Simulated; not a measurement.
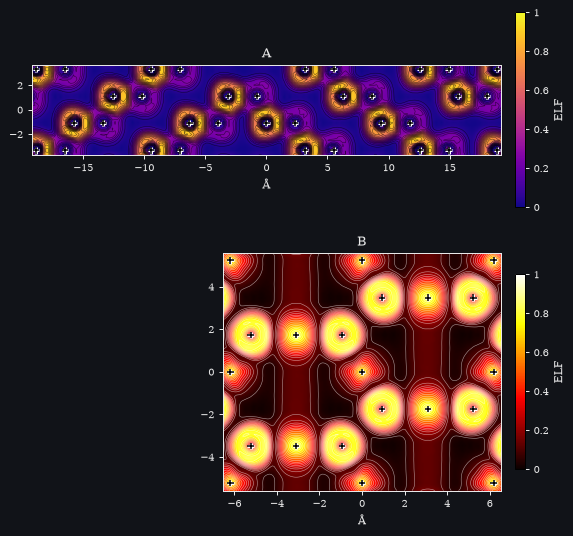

The ELF of 2 systems, each on a plane through atoms (crosses mark nuclei in the plane).

Method: DFT PBEsol, scalar-relativistic, plane waves, PAW.

System 1: NiAgO2, the (110) plane of the conventional cell. Space group P6₃/mmc; a structure from a database of computed crystals, not necessarily the ambient phase; changed on purpose from its base cell (volume × 1.10, shape and atoms relaxed); computed pressure about −13 GPa in this cell; spin-polarised.

System 2: GaP (interface cell), the (110) plane of the calculation cell. 

```xyz
24
Lattice="3.8456 0.0000 0.0000 -1.9228 3.3304 0.0000 0.0000 0.0000 37.7048" Properties=species:S:1:pos:R:3 pbc="T T T"
P     1.9228    1.1101    1.9716
Ga    0.0000    2.2202    1.1817
Ga    1.9228    1.1101    4.3247
P     0.0000    0.0000    5.1097
Ga    0.0000    0.0000    7.4644
P     1.9228    1.1101   11.3891
P     0.0000    2.2202    8.2494
Ga    0.0000    2.2202   10.6041
Ga    1.9228    1.1101   13.7438
P     0.0000    0.0000   14.5284
Ga    0.0000    0.0000   16.8812
P     0.0000    2.2202   17.6673
Ga    1.9228    1.1101   35.7336
P     0.0000    2.2202   36.5197
P     1.9228    1.1101   33.3808
Ga    0.0000    0.0000   32.5961
P     0.0000    0.0000   30.2415
Ga    1.9228    1.1101   26.3164
Ga    0.0000    2.2202   29.4565
P     0.0000    2.2202   27.1014
P     1.9228    1.1101   23.9618
Ga    0.0000    0.0000   23.1771
P     0.0000    0.0000   20.8236
Ga    0.0000    2.2202   20.0337
```

Question: Which map belongs to which system?

Answer: Panel A is system 2, GaP: the plane holds P and Ga. Ga–P (2.35 Å): the ELF peaks at about 0.90 in the valence shell of P, 0.7 Å from its nucleus, and is about 0.75 at the midpoint. Panel B is system 1, NiAgO2: the plane holds Ni, Ag and O. Ni–O (1.98 Å): the ELF peaks at about 0.85 in the valence shell of O, 0.6 Å from its nucleus, and is about 0.25 at the midpoint; no shared electron pair shows on this line.

Wall time of the runs: PBEsol fixed-volume relaxation (8 atoms), 2.5 min on 2 threads of Arm Neoverse V1; PBEsol cell relaxation (24 atoms), 4.9 min on 2 threads of Intel Xeon Platinum 8488C (Sapphire Rapids). Launch command: `dft run input.yaml --threads 2 --pin off --max-ram 5120MiB --backend cpu --events-out ev --progress --plain --runs-dir out`. Each time covers all that its run computed. The hosts were shared, and the program was a development build.
